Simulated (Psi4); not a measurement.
# CHF3 (trifluoromethane): CAM-B3LYP/def2-SVPD

Aim: the vertical electron affinity of CHF3 (trifluoromethane) at CAM-B3LYP/def2-SVPD, from 2 runs. 

Program for the calculation: Psi4 1.11.

1 further run of the same task is left out (set aside as unsound or not needed).

**Experimental background.**

From NIST CCCBDB, for the gas: dipole moment 1.65 D.

The results are compared with them further down.

## (1) Starting point

CHF3: 5 atoms, total charge 0, spin state singlet. As SMILES, `FC(F)F`. Geometry: relaxed at PBE0-D4/def2-TZVP.

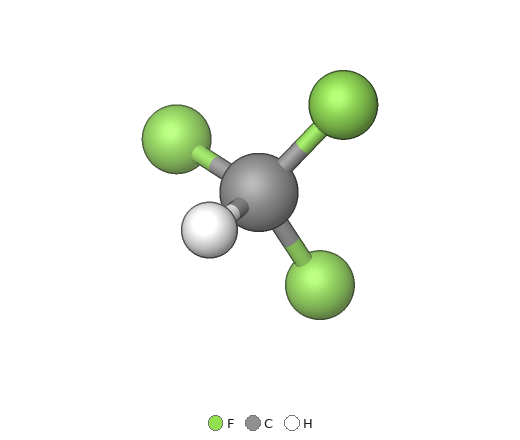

Viewed from a chosen angle; fluorine green, carbon grey, hydrogen white.

## (2) A single-point energy at CAM-B3LYP/def2-SVPD

Input file chf3.xyz:

```xyz
5
CHF3
F     -0.668650    -0.329700     1.079190
C      0.019500     0.056360     0.006820
F      1.047350    -0.773770    -0.157470
F     -0.772570    -0.035090    -1.059420
H      0.374370     1.082210     0.130870
```

Input file run_ase.py:

```python
import numpy as np
from ase.calculators.psi4 import Psi4
from ase.io import read

a = read('chf3.xyz')
calc = Psi4(atoms=a, method='cam-b3lyp', basis='def2-SVPD', memory='2200MB', num_threads=1, charge=0, multiplicity=1, label='chf3', reference='rks')
calc.psi4.set_options({'puream': True, 'e_convergence': 1e-09, 'd_convergence': 1e-08, 'scf_type': 'pk', 'dft_radial_points': 99, 'dft_spherical_points': 590})
a.calc = calc

print(f'energy: {a.get_potential_energy():.6f} eV')
```

Command:

```bash
python run_ase.py
```

chf3.dat:

```text
[...]
  Running in c1 symmetry.
[...]
  Nuclear repulsion =  133.952934315841190
[...]
  Multiplicity = 1
[...]
  Nalpha       = 17
  Nbeta        = 17
[...]
    Number of basis functions: 97
[...]
   @RKS iter   1:  -337.84903981170106   -1.67529e-01   4.96917e-03 DIIS/ADIIS
[...]
   @RKS iter  10:  -337.92235071682438   -1.13687e-12   7.49127e-09 DIIS
[...]
    Orbital Energies [Eh]
    ---------------------
    Doubly Occupied:
       1A    -24.822186     2A    -24.822176     3A    -24.822172
       4A    -10.529631     5A     -1.407301     6A     -1.312326
       7A     -1.312323     8A     -0.806404     9A     -0.704540
      10A     -0.688850    11A     -0.688849    12A     -0.565151
      13A     -0.565149    14A     -0.527393    15A     -0.527392
      16A     -0.504250    17A     -0.482004
[...]
  @RKS Final Energy:  -337.92235071682438
   => Energetics <=
    Nuclear Repulsion Energy =            133.9529343158411905
    One-Electron Energy =                -734.6497573424251186
    Two-Electron Energy =                 290.3020675356821698
    DFT Exchange-Correlation Energy =     -27.5275952259225853
    Empirical Dispersion Energy =           0.0000000000000000
    VV10 Nonlocal Energy =                  0.0000000000000000
    Total Energy =                       -337.9223507168243827
[...]
 Multipole Moments:
 ------------------------------------------------------------------------------------
     Multipole            Electronic (a.u.)      Nuclear  (a.u.)        Total (a.u.)
 ------------------------------------------------------------------------------------
 L = 1.  Multiply by 2.5417464519 to convert [e a0] to [Debye]
 Dipole X            :         -0.3229298            0.5367396            0.2138098
 Dipole Y            :         -0.9335314            1.5515684            0.6180370
 Dipole Z            :         -0.1128694            0.1876370            0.0747676
 Magnitude           :                                                    0.6582359
[...]
```

The script printed:

```text
energy: -9195.335532 eV
```

Run time: 17 s. Hardware: 1 thread of Intel Xeon Platinum 8259CL at 2.50GHz (Skylake/Cascade Lake), shared host; peak memory 1.2 GiB.

## (3) The doublet anion

Input file calc.inp:

```
memory 2.2 GB

molecule molecule1 {
  -1 2
  F
  C 1 R2
  F 2 R3 1 A3
  F 2 R4 1 A4 3 D4
  H 2 R5 1 A5 3 D5

  R2 = 1.331379
  R3 = 1.331384
  A3 = 108.51936
  R4 = 1.331392
  A4 = 108.51995
  D4 = 117.74182
  R5 = 1.092561
  A5 = 110.40751
  D5 = -121.13036
  symmetry c1
}

set {
  basis                def2-SVPD
  reference            uks
  puream               true
  e_convergence        1e-09
  d_convergence        1e-08
  scf_type             pk
  dft_radial_points    99
  dft_spherical_points 590
  maxiter              100
}

e, wfn = energy("cam-b3lyp", return_wfn=True)
oeprop(wfn, "DIPOLE", "MULLIKEN_CHARGES", "MAYER_INDICES")
print_variables()
```

Command:

```bash
psi4 -i calc.inp -o calc.out -n 1
```

calc.out:

```text
[...]
  Running in c1 symmetry.
[...]
  Nuclear repulsion =  133.952939064774910
[...]
  Multiplicity = 2
[...]
  Nalpha       = 18
  Nbeta        = 17
[...]
    Number of basis functions: 97
[...]
   @UKS iter   1:  -337.76888748527369   -8.73767e-02   4.83617e-03 DIIS/ADIIS
[...]
   @UKS iter  13:  -337.84988203610135   -1.27898e-11   6.75206e-09 DIIS
[...]
   @S^2 Observed:                7.502303981E-01
[...]
    Orbital Energies [Eh]
    ---------------------
    Alpha Occupied:
       1A    -24.638484     2A    -24.638473     3A    -24.638470
       4A    -10.324633     5A     -1.221871     6A     -1.128053
       7A     -1.128050     8A     -0.618649     9A     -0.514739
      10A     -0.505125    11A     -0.505125    12A     -0.383340
      13A     -0.383339    14A     -0.344968    15A     -0.344967
      16A     -0.322322    17A     -0.291109    18A      0.097210
    Alpha Virtual:
      19A      0.226585    20A      0.234419    21A      0.234420
      22A      0.311958    23A      0.311959    24A      0.325252
      25A      0.325660    26A      0.325661    27A      0.386635
[...]
  @UKS Final Energy:  -337.84988203610135
   => Energetics <=
    Nuclear Repulsion Energy =            133.9529390647749096
    One-Electron Energy =                -740.8899259066790819
    Two-Electron Energy =                 296.6843678851923869
    DFT Exchange-Correlation Energy =     -27.5972630793895526
    Empirical Dispersion Energy =           0.0000000000000000
    VV10 Nonlocal Energy =                  0.0000000000000000
    Total Energy =                       -337.8498820361013486
[...]
 Multipole Moments:
 ------------------------------------------------------------------------------------
     Multipole            Electronic (a.u.)      Nuclear  (a.u.)        Total (a.u.)
 ------------------------------------------------------------------------------------
 L = 1.  Multiply by 2.5417464519 to convert [e a0] to [Debye]
 Dipole X            :          2.3608050           -1.3257348            1.0350702
 Dipole Y            :         -1.4257929            0.8006768           -0.6251161
 Dipole Z            :         -1.0260538            0.5761993           -0.4498545
 Magnitude           :                                                    1.2901587
[...]
  Mulliken Charges: (a.u.)
   Center  Symbol    Alpha    Beta     Spin     Total
       1     F     4.06097  4.68315 -0.62217  0.25588
       2     C     6.05159  2.28968  3.76192 -2.34127
       3     F     4.06098  4.68315 -0.62217  0.25587
       4     F     4.06101  4.68316 -0.62215  0.25584
       5     H    -0.23456  0.66087 -0.89543  0.57369
   Total alpha = 18.00000, Total beta = 17.00000, Total charge = -1.00000
  Mayer Bond Indices:
  Total Bond Index:
[...]
```

Wall time 32 s (1 thread of Intel Xeon Platinum 8259CL at 2.50GHz (Skylake/Cascade Lake), shared host); peak memory 1.2 GiB.

## (4) Outcome

Level: CAM-B3LYP/def2-SVPD.

| quantity | value |
| --- | --- |
| singlet CHF3: total energy | -337.92235 Eh |
| singlet CHF3: dipole moment | 1.67 D |
| singlet CHF3: HOMO energy | -13.12 eV |
| singlet CHF3: LUMO energy | 1.31 eV |
| singlet CHF3: HOMO–LUMO gap | 14.43 eV |
| doublet anion: total energy | -337.84988 Eh |
| doublet anion: HOMO energy (highest over α and β) | 2.65 eV |
| doublet anion: LUMO energy (lowest over α and β) | 5.29 eV |
| doublet anion: ⟨S²⟩ | 0.750 |
| vertical electron affinity (to the doublet anion) | -1.972 eV |

What this shows: The anion lies 1.97 eV (45 kcal/mol) above the neutral: the electron isn't bound at this level, and such a value depends on the basis. At CAM-B3LYP/def2-SVPD: Experiment gives 1.65 D for the dipole moment (NIST CCCBDB), so the computed value is 0.02 D (1.4 %) too high. The HOMO (doublet anion) lies at positive energy, 2.65 eV; only total energies tell whether the electron is bound.
